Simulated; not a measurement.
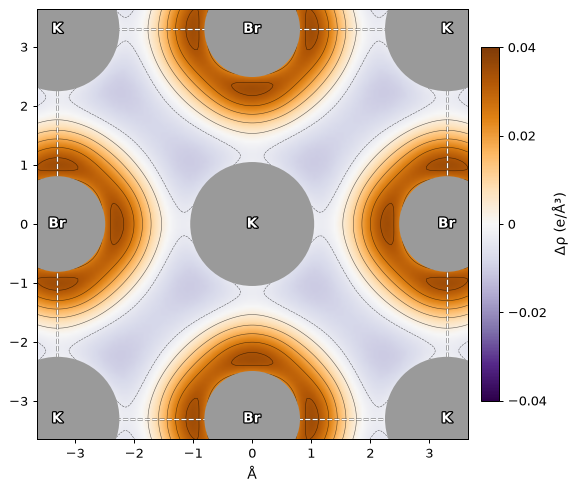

The picture shows: KBr. Bonding charge density, ρ(crystal) − Σ ρ(neutral atoms): a map on the (010) plane of the conventional cell, with grey discs over the atomic cores. Cores are masked to 1.0 Å (K) and 0.8 Å (Br).

Space group Fm-3m.

All numbers below come from DFT PBE, scalar-relativistic, plane waves, PAW.

The plotted fields are those of the smooth pseudo-waves, so they aren't physical inside the PAW spheres.

```cif
data_structure
_symmetry_space_group_name_H-M 'P 1'
_symmetry_Int_Tables_number 1
_cell_length_a 6.6000
_cell_length_b 6.6000
_cell_length_c 6.6000
_cell_angle_alpha 90.000
_cell_angle_beta 90.000
_cell_angle_gamma 90.000
_cell_volume 287.50
loop_
_atom_site_label
_atom_site_type_symbol
_atom_site_fract_x
_atom_site_fract_y
_atom_site_fract_z
_atom_site_occupancy
K1 K 0.00000 0.00000 0.00000 1
K2 K 0.50000 0.50000 0.00000 1
K3 K 0.50000 0.00000 0.50000 1
K4 K 0.00000 0.50000 0.50000 1
Br1 Br 0.50000 0.00000 0.00000 1
Br2 Br 0.00000 0.50000 0.00000 1
Br3 Br 0.00000 0.00000 0.50000 1
Br4 Br 0.50000 0.50000 0.50000 1
```

What does the deformation density say about the bonding?

Answer. Br–K (3.30 Å): Δρ is +0.008 e/Å³ at the midpoint, so little or no bond charge builds up halfway.
Over the whole cell, outside the masked cores, the largest gain, 0.03 e/Å³, lies 1.0 Å from a bromine nucleus, and the largest loss, 0.012 e/Å³, lies 1.6 Å from a potassium nucleus.
In all about 0.17 e an atom is rearranged against the free atoms.
Bader charges: K +0.83 and Br −0.83 e.

Does the calculation give a gap?

Answer. It is gapped, with a Kohn–Sham gap of 4.4 eV on the k-point mesh.

Cost: the run behind this (2 atoms in its input) needed 4.2 s (wall time) on 2 threads of Intel Xeon Platinum 8375C (Ice Lake), with a peak memory of 0.38 GiB. The command was `dft run input.yaml --threads 2 --pin off --max-ram 5120MiB --backend cpu --events-out ev --progress --plain --runs-dir out`. The host was shared, and the program was a development build.
